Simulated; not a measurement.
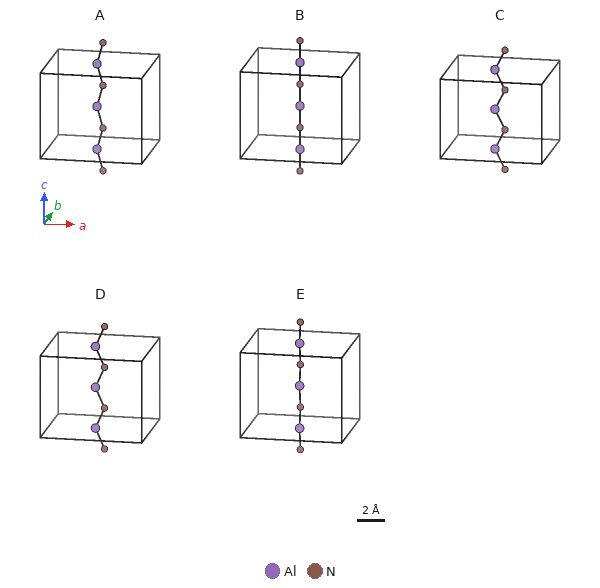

5 geometries from one relaxation of a wire of composition AlN, in shuffled order. A ball-and-stick model of the 2 repeat of the cell, with the vacuum cut short, seen slightly off an axis.

Case: zigzag chain of atoms.

The calculation used DFT PBE, scalar-relativistic, plane waves, PAW. Settings: plane-wave cutoff 420 eV; k-point mesh 1 × 1 × 21; occupations gaussian; smearing width 0.05 eV; collinear spin; cell relaxed at fixed a, b, alpha, beta, gamma; force threshold 0.01 eV/Å; at most 45 steps.

Order the frames from highest to lowest energy.

C, D, A, E, B. They are steps 0, 1, 2, 3, 9, at +0.505 eV per cell of the calculation, +0.362 eV per cell of the calculation, +0.131 eV per cell of the calculation, +55.9 meV per cell of the calculation relative to the last. Over 6 accepted moves (9 points after the start) the energy falls by 0.505 eV per cell of the calculation. Largest force component: 1.2 eV/Å at the start, 0.00023 eV/Å at the end. The line search rejected the trial step at point 4 of the run, counted from 0. The SCF was repeated twice at an unchanged geometry on a basis and grid sized afresh for the cell, which shifted the energy by 9.9 meV per cell of the calculation at most. The largest moves relative to the layer's centre, 0.39 Å, are those of Al and N atoms. Largest moves by element: Al 0.39 Å, N 0.39 Å. Along the periodic axis the drawn cell goes c 6.177 → 6.752 Å (+9.3 %). Among the contacts that change: Al–N 1.727 → 1.688 Å. Bond angles that change, for instance: N–Al–N 126.9° → 180.0°, Al–N–Al 126.9° → 180.0°. The program noted that the starting moments weren't kept. The run took 55 s on 2 threads of AMD EPYC 7R43 64-Core Processor (Zen 3), with other jobs on the host, peak memory 0.54 GiB.
